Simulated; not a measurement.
## Electronic structure of Ca in real space

```yaml
crystal:
  lattice:
    - [3.86129, 0.00000, 0.00000]
    - [0.00000, 3.86129, 0.00000]
    - [0.00000, 0.00000, 3.86129]
  atoms:
    - { symbol: Ca, position: [0.00000, 0.00000, 0.00000] }
    - { symbol: Ca, position: [0.50000, 0.50000, 0.50000] }
```

Space group Im-3m; computed pressure about 10 GPa in this cell.

Level of theory: Kohn-Sham DFT of a periodic cell, PBEsol, built-in PAW.

The density is the valence pseudo-density of a PAW calculation; it isn't the true density close to the nuclei.

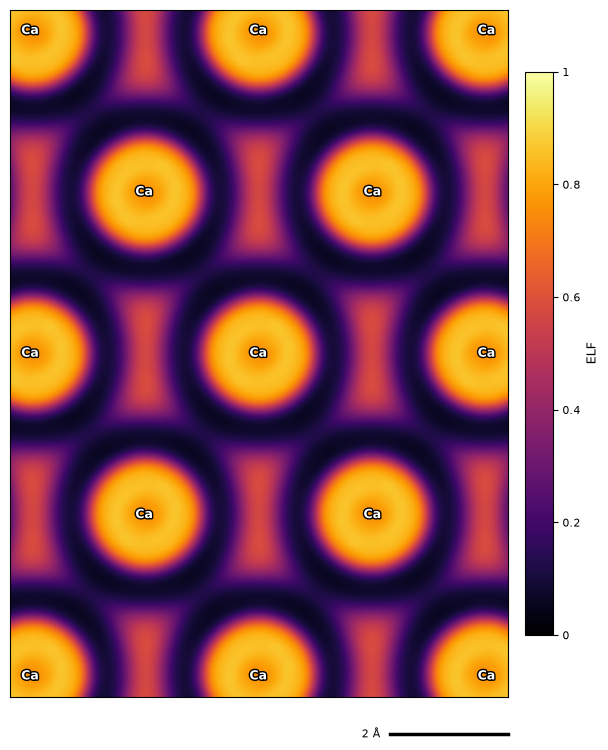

Figure 1. ELF on the (011̄) plane of the conventional cell.

Q: What do the fields say about this system?

A: The plane passes through Ca nuclei. Ca–Ca (3.34 Å): the ELF is about 0.10 at the midpoint: no shared electron pair shows on this line. The features right at Ca lie inside the PAW spheres, where the map follows smoothed inner orbitals and isn't to be read closely.

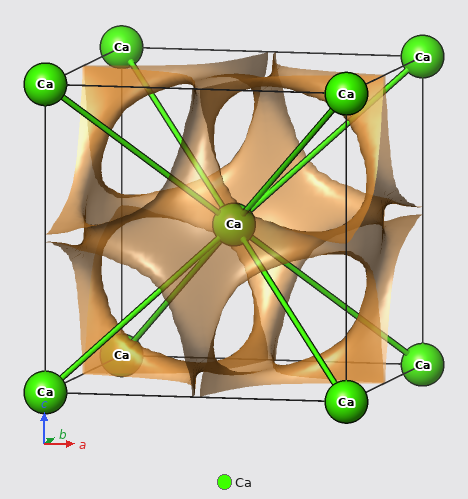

Figure 2. Isosurface of the electron localisation function at 0.55 (orange), seen slightly off an axis. Core shells and regions of very low density are left out. Sticks mark near contacts.

Q: What do the ELF domains correspond to?

A: The ELF exceeds this value in one network that runs through the whole crystal, counted in one cell of 2 atoms. Any copies at cell faces, edges or corners count once. There are no localised bonds or lone pairs at this value.

Q: Does the calculation make it a metal, or give it a gap?

A: It has no gap at the Fermi level at this level of theory.

Cost: the PBEsol cell relaxation behind this took 2.3 s (wall time) on 2 threads of Arm Neoverse V2, with a peak memory of 0.28 GiB. Command: `dft run input.yaml --threads 2 --pin off --max-ram 5632MiB --backend cpu --events-out ev --progress --plain --runs-dir out`. The host was shared with other jobs. The program was a development build.
